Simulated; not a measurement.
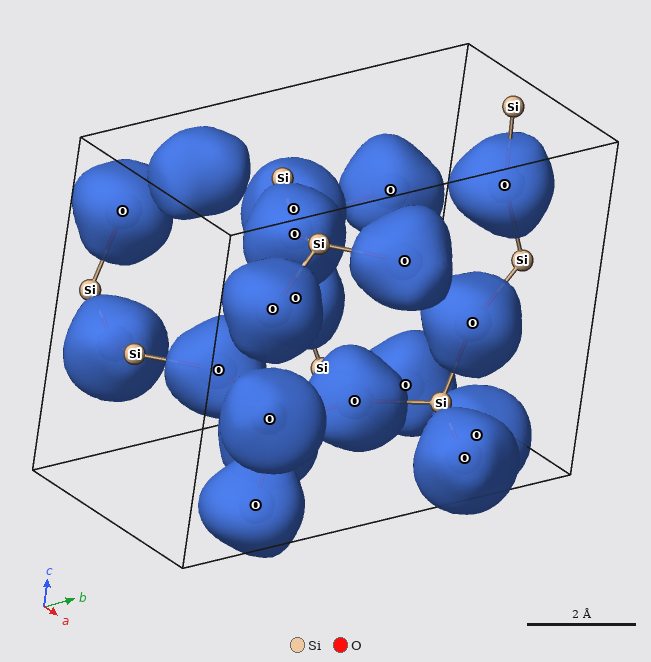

Si$_{9}$O$_{17}$ (cell charge +1, with a compensating background) (cell with a defect). Isosurface of the ELF at 0.65 (blue), seen slightly off an axis. Only the valence region is drawn (cores and ρ < 0.01 e/Å³ removed). Sticks mark near contacts.

Spin-polarised.

Level of theory: DFT PBE, scalar-relativistic, plane waves, PAW.

In a PAW calculation such maps are meaningful between the atoms, not at the nuclei.

```xyz
26
Lattice="5.0184 0.0000 -5.5095 -2.5092 -4.3461 -5.5095 -2.5092 4.3461 -5.5095" Properties=species:S:1:pos:R:3 pbc="T T T"
Si   -1.1743    2.1256   -3.6703
Si    1.3111   -2.3027   -9.3163
Si   -1.2114    2.1789   -9.1496
Si    1.2820    2.1345   -5.5580
Si   -1.1907   -2.0912   -5.5481
Si    1.3208    2.2967  -10.9529
Si   -2.5654    0.0195  -12.9334
Si   -2.6698    0.0634   -7.2287
Si    2.3853   -0.0578   -7.3966
O    -3.4972   -0.9652   -8.1567
O     1.4760   -1.1610   -8.1794
O    -1.7678   -0.8965  -11.9000
O    -1.6492   -0.7081   -6.2317
O     3.3667   -0.7662   -6.3055
O     0.2873    2.0064   -9.6864
O     0.2617    1.7755   -4.3529
O     2.7533   -2.6363   -9.9829
O     1.3511    0.9121   -6.6088
O    -0.9988   -3.2483   -6.7014
O     1.2977    0.9674  -11.8935
O     2.7937    2.5755  -10.3439
O     0.2323   -1.8427  -10.4442
O     0.2478   -1.7955   -4.7966
O     3.3220    0.7871   -8.4226
O     0.8080   -3.7210   -8.6298
O    -1.7085    1.0732   -8.1197
```

> Describe the localisation domains.

The surface consists of 17 regions on O in which the atom's valence shell and bonds are merged and one pocket between the atoms, centred on no nucleus (multi-centre or interstitial), counted in one cell of 26 atoms. Regions shared between cells count once.

Values along some short contacts:
Si–O (1.59 Å): the ELF peaks at about 0.85 between the atoms (a polar covalent bond). Si–O (1.63 Å): the ELF peaks at about 0.85 between the atoms: a shared but strongly polarised pair.

> Metal or insulator at this level of theory?

It is gapped, with a Kohn–Sham gap of 1.4 eV on the k-point mesh, an upper bound to the gap of this method.

Cost: the PBE relaxation behind this (26 atoms in its input) took 19 s of wall time on 4 threads of Intel Xeon Platinum 8488C (Sapphire Rapids), with a peak memory of 1.1 GiB. Command: `dft run input.yaml --threads 4 --pin off --max-ram 10240MiB --backend cpu --events-out ev --progress --plain --runs-dir out`. The host was shared, and the program was a development build.
